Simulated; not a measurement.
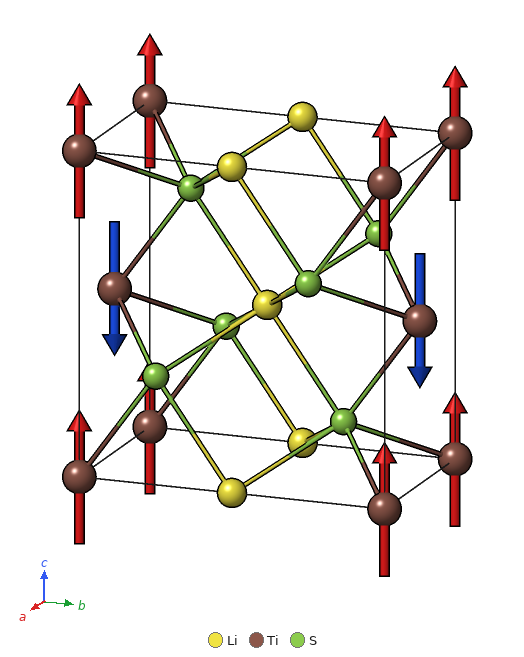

The figure gives a ball-and-stick picture of the atoms, viewed slightly off an axis. The parallelepiped is the cell (the run's own, in a reduced setting). Arrows are the site magnetic moments above 0.25 μB (those induced on non-metal atoms are left out); longer means larger, and red and blue are up and down (without spin-orbit coupling the axis itself is arbitrary).

This is a metastable state, 1 meV/atom above the lowest found for LiTiS2. Run with DFT, PAW plane waves, PBE+U and these settings: a kinetic-energy cutoff of 420 eV, k-points about 0.37 Å⁻¹ apart, Fermi-Dirac smearing of 0.1 eV, U_eff = 4.58 eV on Ti d, collinear spins.

> Characterise the magnetic order.

Antiferromagnetic (within this cell). Site moments: 1 Ti +0.7 μB and 1 Ti −0.7 μB. The net spin moment of the whole cell is 0.0 μB.

Shown is a structure as deposited in the Crystallography Open Database, scaled to 96.2 % of the listed volume, as it stood before any relaxation. It went into a calculation with the program.

At this level of theory the cell isn't at rest (compressed, at 25 GPa and force components up to 0.8 eV/Å), so its distances can differ from those at equilibrium, the more so the softer the solid, and its magnetic state may change on relaxation.

The run behind this (8 atoms in its input) took 3.2 min on one thread (processor not recorded). The program was a development build.
